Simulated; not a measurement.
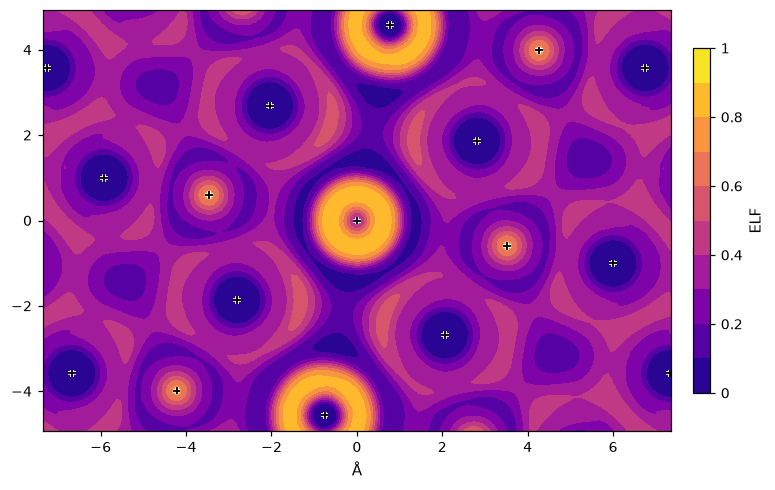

The ELF on a plane through atoms (crosses mark nuclei in the plane).

All numbers below come from DFT PBE, scalar-relativistic, plane waves, PAW.

Candidates:
A. Gd₃Sn₇, a = 4.43 Å, b = 26.73 Å, c = 4.51 Å, α = 90.00°, β = 90.00°, γ = 90.00°. Space group Cmmm; spin-polarised.
B. La₂YNi₂Sn₇, a = 6.54 Å, b = 6.54 Å, c = 14.02 Å, α = 83.29°, β = 83.28°, γ = 89.71°. Computed without spin polarisation.
C. YbAl₂Si₂, a = 7.92 Å, b = 7.92 Å, c = 8.33 Å, α = 105.24°, β = 105.24°, γ = 116.55°. Space group P-3m1; a cell that goes back to a database of computed crystals (as listed there, or changed since), not necessarily the ambient phase; computed without spin polarisation; no Hubbard U on the f states and no spin–orbit coupling.

Which system is this?

Candidate B: La₂YNi₂Sn₇ on the (11̄0) plane of the calculation cell, which holds Y, La, Ni and Sn. Ni–Sn (2.49 Å): the ELF is about 0.35 at the midpoint. Sn–Sn (2.90 Å): the ELF is about 0.50 at the midpoint.

Wall-clock times: PBE single point (20 atoms), 6.8 s; PBE cell relaxation (2 runs, 10 to 24 atoms), 9 to 9.2 min each. They ran on 8 threads of Arm Neoverse V1 or Arm Neoverse V2. This isn't a like-for-like benchmark. The hosts were shared, and the program was a development build.
